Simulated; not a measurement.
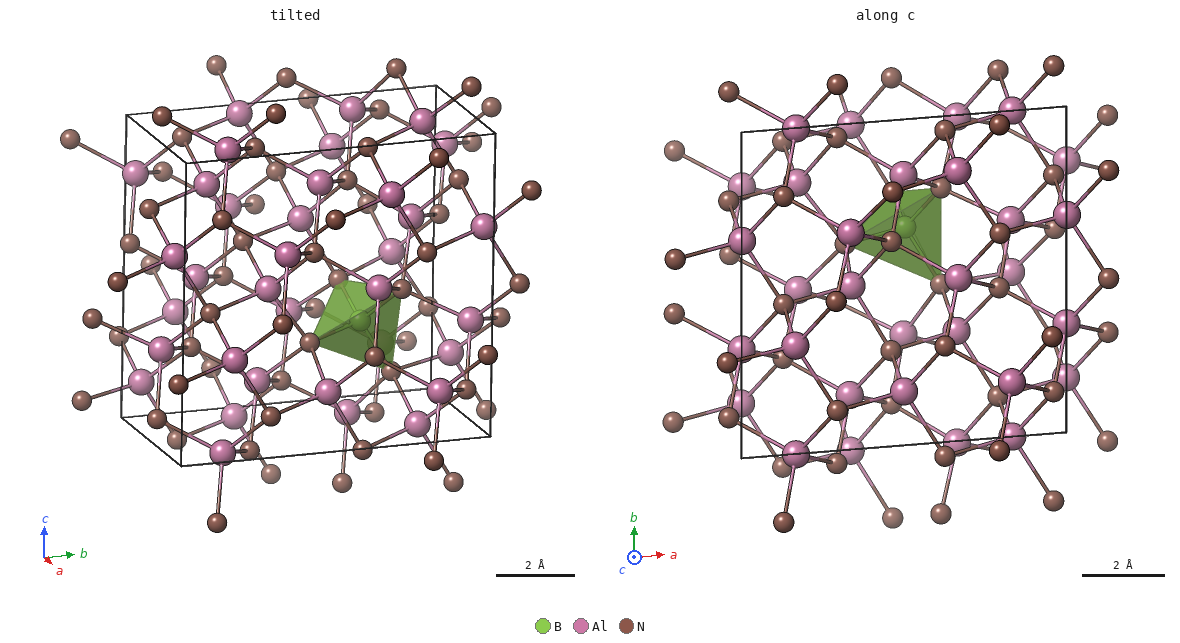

The figure gives a polyhedral picture of the atoms, viewed slightly off an axis and along the c axis. The edges of the simulation cell are marked. Some neighbours outside the box are added. Cell: a = 8.023 Å, b = 8.023 Å, c = 8.023 Å, α = 85.02°, β = 85.02°, γ = 85.02°.

- The material is Al₂₃BN₂₄.
- The lattice is rhombohedral (trigonal R) and the space group R3 (No. 146).
- One cell contains 23 Al, 1 B, 24 N, 48 atoms in all.
- The polyhedra are BN4 tetrahedra; they share no atoms with one another.
- Each B atom is coordinated by four N in a tetrahedral arrangement at about 1.7 Å. The Al atoms are each bonded to four N in a tetrahedral arrangement at about 1.9 to 2.0 Å.
- Taking every contact within bonding distance, one finds N 4.
- The bonds build a three-dimensional framework.

Starting structure: a structure listed in the Materials Project, repeated into a supercell with a point defect put in. The atoms were relaxed in a fixed cell with the program, DFT PBE, scalar-relativistic, plane waves, PAW.

Time and hardware: a run of the PBE relaxation behind this (48 atoms in its input) took 48 s on 4 threads of Arm Neoverse V2, with a peak memory of 1 GiB. Launch command: `dft run input.yaml --threads 4 --pin off --max-ram 6144MiB --backend cpu --events-out ev --progress --plain --runs-dir out`. The host was shared, and the program was a development build.
